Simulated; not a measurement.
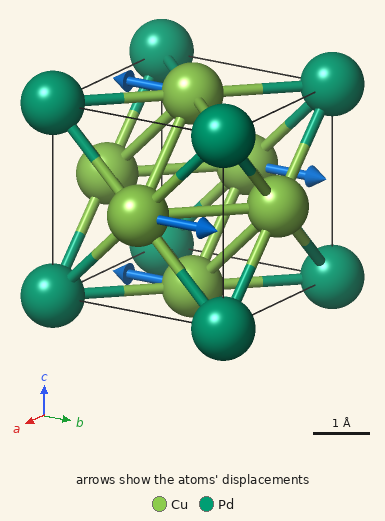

Phonons of crystalline Cu₃Pd, at the zone centre. The optical levels lie at 152 (×3), 184 (×3), 250 (×3) cm⁻¹. One mode is drawn. The blue arrows are the displacements of the atoms (eigenvector over the root of the mass), of arbitrary overall length and sign. Style: ball-and-stick. Shown: the cell of the calculation, from a free direction.

Method: DFT PBEsol, scalar-relativistic, plane waves, PAW. (plane-wave cutoff 420 eV; k-point mesh 12 × 12 × 12; occupations fermi dirac; smearing width 0.15 eV; no spin polarisation)

The frequencies depend somewhat on the k-mesh and the smearing.

To which level does it belong?

The level at 184 cm⁻¹. This is the T₂u mode (triply degenerate; one member of the set is drawn), optical level 2 of 3, counted from below, silent by symmetry (neither infrared- nor Raman-active). The Pd atoms stay at rest; atoms of one kind move against one another, with no net shift of their sublattice.

Time and hardware: a run of the PBEsol phonon calculation behind this took 6.5 min of wall time on one thread of Arm Neoverse V2, with a peak memory of 2.2 GiB. The host was shared, and the program was a development build.
